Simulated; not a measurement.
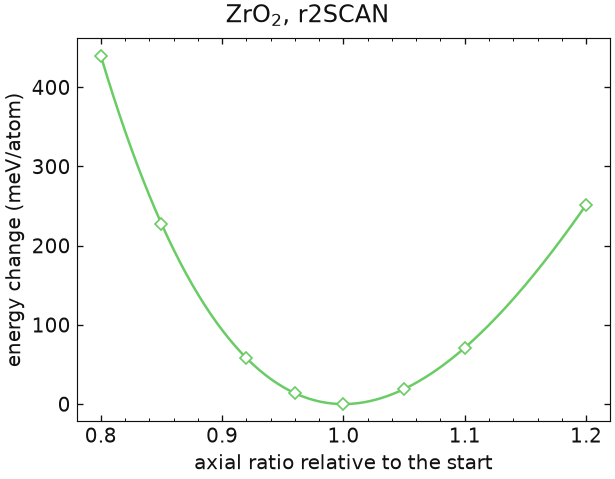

Plotted: energy change against relative axial ratio for ZrO₂, space group P4_2/nmc (No. 137).

Starting cell:
```yaml
crystal:
  lattice:
    - [3.60145, 0.00000, 0.00000]
    - [0.00000, 3.60145, 0.00000]
    - [0.00000, 0.00000, 5.22811]
  atoms:
    - { symbol: Zr, position: [0.00000, 0.00000, 0.00000] }
    - { symbol: Zr, position: [0.50000, 0.50000, 0.50000] }
    - { symbol: O, position: [0.00000, 0.50000, 0.19678] }
    - { symbol: O, position: [0.00000, 0.50000, 0.69678] }
    - { symbol: O, position: [0.50000, 0.00000, 0.30322] }
    - { symbol: O, position: [0.50000, 0.00000, 0.80322] }
```

Calculation: deformation of a crystal at fixed volume, lengths along the axis scaled against those across it, fractional coordinates fixed, by plane-wave density functional theory with PAW datasets, free energies less that of the undisturbed cell, pressure positive in compression; scalar-relativistic. Level: r2SCAN, no spin polarisation.

- wave cutoff: 500 eV
- k mesh: 8×8×6
- occupations: Gaussian
- smearing width: 0.05 eV
- k shift: (0, 0, 0) (mesh steps)
- start: relaxed
- path: tetragonal
- axis direction: (0, 0, 1) (Cartesian unit vector)

From this curve and the settings, what does the calculation give for the pressure and gap on the k mesh at the same points?

The pressure goes from −1.598 GPa at relative axial ratio 0.80 to 4.358 GPa at 1.20, not monotonically, with a low of −2.045 GPa at 0.85, and changes sign near 1.00. The gap on the k mesh stays open and runs from 1.292 eV at relative axial ratio 0.80 to 3.923 eV at 1.20, with its largest value, 4.713 eV, at 1.05.

```json
{"axial ratio relative to the start": "0.80", "pressure (GPa)": "-1.598", "gap on the k mesh (eV)": "1.292"}
{"axial ratio relative to the start": "0.85", "pressure (GPa)": "-2.045", "gap on the k mesh (eV)": "2.344"}
{"axial ratio relative to the start": "0.92", "pressure (GPa)": "-1.507", "gap on the k mesh (eV)": "3.561"}
{"axial ratio relative to the start": "0.96", "pressure (GPa)": "-0.835", "gap on the k mesh (eV)": "4.131"}
{"axial ratio relative to the start": "1.00", "pressure (GPa)": "-0.019", "gap on the k mesh (eV)": "4.603"}
{"axial ratio relative to the start": "1.05", "pressure (GPa)": "1.104", "gap on the k mesh (eV)": "4.713"}
{"axial ratio relative to the start": "1.10", "pressure (GPa)": "2.249", "gap on the k mesh (eV)": "4.643"}
{"axial ratio relative to the start": "1.20", "pressure (GPa)": "4.358", "gap on the k mesh (eV)": "3.923"}
```

Caveats: the atomic fractions, and in a volume scan the shape, are frozen while scaling, which makes layered, chain and framework solids too stiff.

Run times: 8 of the runs behind this (r2SCAN single point; inputs of 6 atoms) took 26 to 35 s of wall time each (median 29 s), on one thread of Intel Xeon at 2.5 GHz (Skylake/Cascade Lake). Launch command: `dft run input.yaml --threads 1 --pin off --max-ram 2560MiB --backend cpu --events-out ev --progress --plain --runs-dir out`. The hosts were shared with other jobs. The program was a development build.
